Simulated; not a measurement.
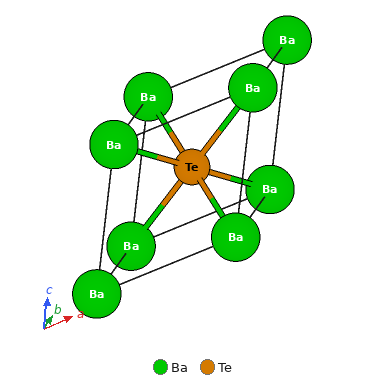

System: BaTe, space group Fm-3m (No. 225). The picture shows the cell.

Starting cell:
```xyz
2
Lattice="0.0000 3.4100 3.4100 3.4100 0.0000 3.4100 3.4100 3.4100 0.0000" Properties=species:S:1:pos:R:3 pbc="T T T"
Ba    0.0000    0.0000    0.0000
Te    3.4100    3.4100    3.4100
```

Calculation: one atom of a crystal moved over a plane, all else fixed, by plane-wave density functional theory with PAW datasets, free energies less that of the undisturbed cell. Level: LDA, no spin polarisation.

| setting | value |
| --- | --- |
| wave cutoff | 420 eV |
| k mesh | 8×8×8 |
| occupations | Gaussian |
| smearing width | 0.05 eV |
| k shift | (0, 0, 0) (mesh steps) |
| start | as given |
| moved atom | 2 |
| direction 1 | (0.7071, 0.7071, 0) (Cartesian unit vector) |
| direction 2 | (0, 0, 1) (Cartesian unit vector) |

Describe the result: the map of the energy change over displacement d2 and displacement d1. The grid: displacement d2 −0.45, −0.225, 0, 0.225, 0.45 Å; displacement d1 −0.45, −0.225, 0, 0.225, 0.45 Å.

At the origin the energy is lower than all eight neighbouring grid points, so a minimum lies at or close to the given structure. The energy change is least, 0.0000 eV/cell, at displacement d2 of 0 Å and displacement d1 of 0 Å, and largest, 0.5600 eV/cell, at displacement d2 of −0.45 Å and displacement d1 of −0.45 Å (and at equivalent points).

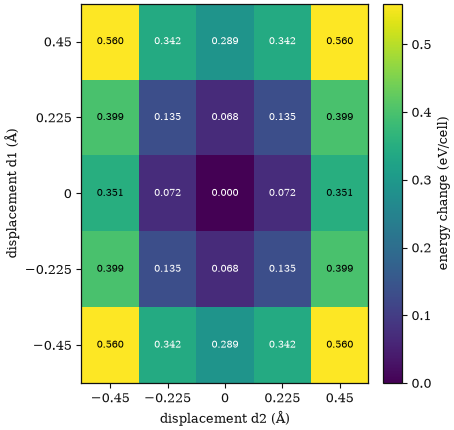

Caveats: reference crystal is not relaxed.

Timing: 9 of the runs behind this (LDA single point; inputs of 2 atoms) took 1.9 to 15 s of wall time each (median 9.8 s), on one thread (processor not recorded). Launch command: `dft run input.yaml --threads 1 --pin off --max-ram 1228MiB --backend cpu --events-out ev --progress --plain --runs-dir out`. The program was a development build.
